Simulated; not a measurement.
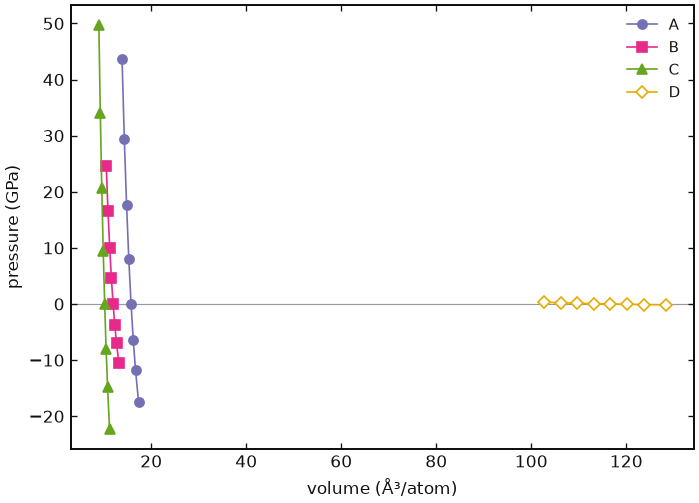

Plotted: pressure against volume, with one curve for each element, for Cs, Cu, Fe and Pt (all in space group P6_3/mmc (No. 194)). The labels are replaced by letters.

Method: third-order Birch-Murnaghan fit to density functional energies at scaled volumes of the given relaxed cell, shape and atoms relaxed at each volume (as far as symmetry leaves them free); energies count from the fitted minimum; plane waves with PAW datasets, Γ-centred k mesh. Level: PBE, no spin polarisation.

- wave cutoff: 420 eV
- occupations: Gaussian
- smearing width: 0.1 eV

Which letter stands for which compound?

A: Pt; B: Cu; C: Fe; D: Cs.

Note: no spin polarisation, a magnetic state may lie lower (Fe).

Cost: 32 of the runs behind this (inputs of 2 atoms) needed 12 to 54 s of wall time each (median 26 s), on one thread of various Arm Neoverse processors. The hosts were shared, and the program was a development build.
